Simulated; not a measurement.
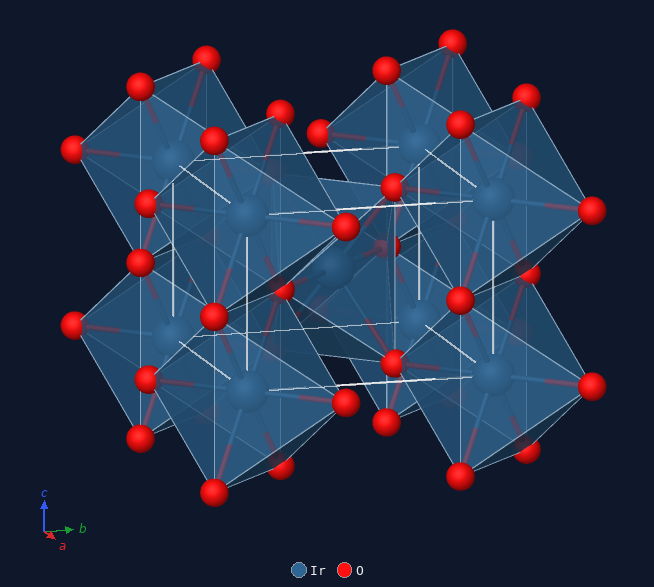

Polyhedral representation of a periodic structure, projected slightly off an axis. The parallelepiped is the conventional unit cell. Some atoms of the next cells are drawn as well.

IrO2, rutile, space group P4_2/mnm (No. 136), a = 4.530 Å, b = 4.530 Å, c = 3.179 Å, α = 90.00°, β = 90.00°, γ = 90.00°. Its origin is a structure as deposited in the Crystallography Open Database. Earlier steps of the study, as a rule a relaxation of our own, may have changed the cell and positions, so they can lie some per cent off the listed ones. A calculation with the program used it as input.

This one geometry was computed with an electronic-structure code (DFT, plane waves, PAW) at four levels of theory: PBE with spin-orbit coupling, r2SCAN, LDA and PBEsol.

Which level gives the highest pressure at this volume, and what does that say about its equilibrium volume?

Answer. Highest: PBE with spin-orbit coupling (1.5 GPa), which points to the largest equilibrium volume. Lowest, with the smallest volume: LDA (-16.0 GPa). Levels within 0.5 GPa of each other can't be told apart.

How does the band gap change with the level of theory?

Answer. All levels give a metal.

Collect the results in a table.

Answer.
| level | cutoff (eV) | k-mesh of the run's cell | gap (eV) | pressure (GPa) | absolute moment (μB/atom) |
| --- | --- | --- | --- | --- | --- |
| PBE with spin-orbit coupling | 420 | 6×6×10 | metal | 1.5 | 0.00 |
| r2SCAN | 500 | 6×6×10 | metal | -6.8 | 0.00 |
| LDA | 420 | 6×6×10 | metal | -16.0 | 0.00 |
| PBEsol | 420 | 6×6×10 | metal | -9.3 | 0.00 |

Gaps are taken on the k-mesh or band path of each run.

Wall-clock times with 6 atoms in the input: PBEsol single point, 3.7 s; LDA single point, 4.2 s; r2SCAN single point, 31 s; PBE single point with spin-orbit coupling, 36 s. They ran on 4 threads of Arm Neoverse V2. Launch command: `dft run input.yaml --threads 4 --pin off --max-ram 7168MiB --backend cpu --events-out ev --progress --plain --runs-dir out`. Each time covers all that its run computed. The hosts were shared with other jobs. The program was a development build.
